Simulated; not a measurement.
**A series of single points on MgO**

System: MgO (P6₃/mmc, 4 atoms in the cell).
Method: DFT PBEsol, scalar-relativistic, plane waves, PAW, no spin polarisation.

The 5 runs differ only in the geometry, by a strain of the cell at fixed fractional positions. Against run 3, the strain is εxx = η and εyy = η. The structure derives from a Materials Project entry.

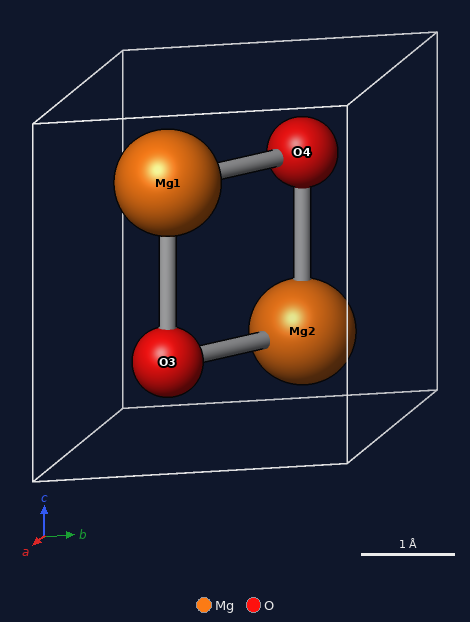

Figure 1. The structure of run 3 (ball-and-stick view of the cell of the calculation, seen slightly off an axis; atoms are numbered from 1 in the order of the input).

### Input of run 3
```yaml
crystal:
  lattice:
    - [3.4863778627, 0.0, 0.0]
    - [-1.7431889314, 3.0192917963, 0.0]
    - [0.0, 0.0, 3.969139159]
  atoms:
    - { symbol: Mg, position: [0.6666666667, 0.3333333333, 0.75] }
    - { symbol: Mg, position: [0.3333333333, 0.6666666667, 0.25] }
    - { symbol: O, position: [0.6666666667, 0.3333333333, 0.25] }
    - { symbol: O, position: [0.3333333333, 0.6666666667, 0.75] }
basis:
  ecutwfc: 420
kpoints:
  mp_grid: { grid: [9, 9, 6] }
hamiltonian:
  xc: pbesol
scf:
  occupations: { method: gaussian, width: 0.05 }
output:
  forces: true
  stress: true
  eigenvalues: true
```

Run 2 differs from it as follows:
```diff
-    - [3.4863778627, 0.0, 0.0]
-    - [-1.7431889314, 3.0192917963, 0.0]
+    - [3.3992184161, 0.0, 0.0]
+    - [-1.6996092081, 2.9438095014, 0.0]
```

### Results, with one run withheld

```tsv
run	strain parameter η (%)	free energy per atom, from the lowest run given (meV)	pressure (GPa)	gap on the mesh (eV)
1	−5.0000	103.69	29.41	4.11
2	−2.5000	?	?	?
3	0.0000	4.55	10.10	3.62
4	2.5000	0.00	3.62	3.41
5	5.0000	16.33	−1.33	3.24
```

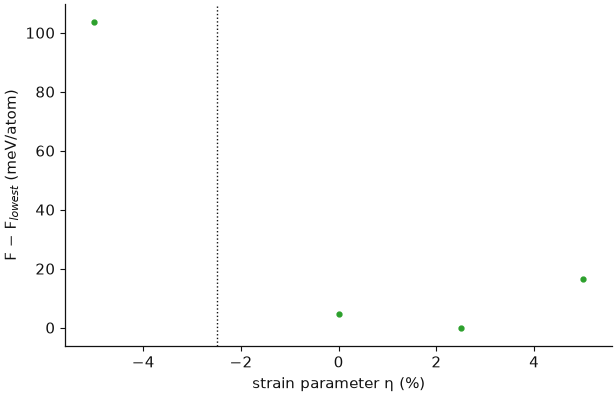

Figure 2. Free energy per atom of the runs given; the dotted line marks run 2.

What should run 2 give?

A quadratic polynomial in the coordinate, fitted to the 4 runs given, misses them by at most 1.99 meV per atom. With x = η − 0.6250, it reads F = 1.4939 − 5.9256 x + 2.1686 x² (meV per atom). At run 2 it gives 41.19 meV per atom, and the run itself gives 36.41. The fit has its minimum at η = 1.9912 %. The gap on the mesh goes, without turning, from 4.11 eV in run 1 to 3.24 eV in run 5; run 2 has 3.85 eV. These are gaps of this functional on this mesh, which can miss the band edges; they aren't the measured gap.

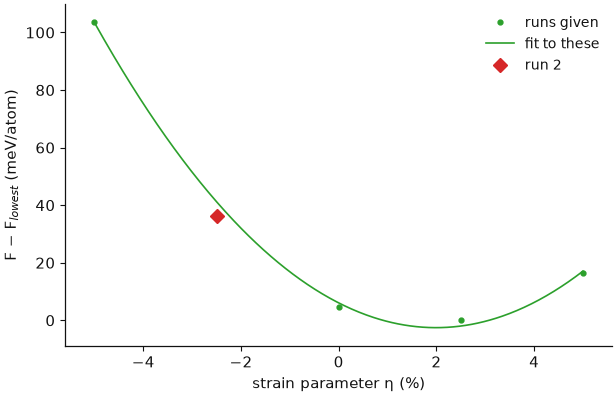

Figure 3. The fit and the withheld run.

### Output, shortened to warnings, some set-up lines, iterations and results (run 2)
```
Basis set: ecut = 420 eV, 793 PW (Γ), exchange–correlation on 48×48×54 points (8 copies of the dense FFT grid, shifted against one another)
Symmetry: 24 space group operations
k-points: 48 of 486
Initial density: superposition of atomic densities (neutral atoms: chi_scale 0, normalization atom), corrected by the library's trained network
[...]
SCF iter   1: F=—  HF=-4951.240506 eV  |F-HF|=—  |Δ(HF+E_count)|=         —  Δρ=1.47e-2  dr2=6.75e-2  ethr=1.77e-3  ⟨swp⟩=5.7  Hψ=4480  notcnv=0
SCF iter   2: F=—  HF=-4951.224103 eV  |F-HF|=—  |Δ(HF+E_count)|=   1.64e-2  Δρ=6.98e-3  dr2=1.28e-2  ethr=2.11e-4  ⟨swp⟩=2.0  Hψ=1918  notcnv=0
SCF iter   3: F=—  HF=-4951.220061 eV  |F-HF|=—  |Δ(HF+E_count)|=   4.04e-3  Δρ=9.11e-4  dr2=1.25e-4  ethr=4.01e-5  ⟨swp⟩=2.0  Hψ=1481  notcnv=0
SCF iter   4: F=—  HF=-4951.220054 eV  |F-HF|=—  |Δ(HF+E_count)|=   7.74e-6  Δρ=1.50e-4  dr2=3.41e-6  ethr=3.90e-7  ⟨swp⟩=2.2  Hψ=1625  notcnv=0
SCF iter   5: F=—  HF=-4951.220146 eV  |F-HF|=—  |Δ(HF+E_count)|=   9.28e-5  Δρ=4.76e-5  dr2=3.14e-7  ethr=1.07e-8  ⟨swp⟩=2.0  Hψ=1728  notcnv=0
SCF iter   6: F=-4951.220146 eV  HF=-4951.220146 eV  |F-HF|=5.11e-9  |Δ(HF+E_count)|=   3.68e-7  Δρ=7.03e-6  dr2=6.80e-9  ethr=3.13e-10  ⟨swp⟩=5.0  Hψ=4231  notcnv=0
SCF 1 converged in 6 iterations: F = -4951.220146 eV  dr2 = 6.80e-9
SCF converged after 6 iterations
Free energy (F): -4951.220146 eV
Harris-Foulkes:  -4951.220146 eV  (|F-HF|=5.11e-9)
Internal energy: -4951.220146 eV  (E = F + TS)
E sigma→0 (E₀):  -4951.220146 eV
Fermi energy:    9.129411 eV
--- Per-component energies (eV) ---
  E_band       = -606.489273
  E_kinetic    = 514.994368
  E_local      = -3537.171944  (includes V_loc(G=0)·N_el)
  E_nonlocal   = 288.287232
  E_hartree    = 1258.537168
  E_xc         = -209.043025
  E_vxc        = -269.393509  (∫ρ·V_xc dr)
  E_paw        = -865.485522  (= ΣΔE_a)
  E_vpaw       = -120.288595  (= ΣTr[D̂ρ^β])
  E_aug_tail   = 0.004930  (compensation charges beyond the density's cutoff)
  E_ewald      = -2401.531653
  E_core_change = 0.188300  (= ΣΔE_core)
  E_smearing   = -0.000000  (= −TS)
  E_closure    = -0.000000  (closes the sum)
  Σ components = -4951.220146   (vs F -4951.220146, Δ=0.00e0)
--- Forces (eV/Å), atoms counted from 1 ---
  atom   1  Mg     0.00000000    -0.00000000     0.00000000
  atom   2  Mg    -0.00000000     0.00000000     0.00000000
  atom   3  O      0.00000000     0.00000000     0.00000000
  atom   4  O      0.00000000    -0.00000000     0.00000000
  max |Σ_I F_I| component: 1.16e-18 eV/Å
--- Stress (GPa, compression-positive) ---
       15.125700      -0.000000       0.000000
       -0.000000      15.125700       0.000000
        0.000000       0.000000      25.285329
  P = ⅓ Tr σ = 18.5122 GPa (185.122 kbar)
```

Time and hardware: 5 timed runs behind this (PBEsol single point; inputs of 4 atoms) took 1.6 to 1.9 s of wall time each (median 1.8 s), on one thread (processor not recorded). The program was a development build.
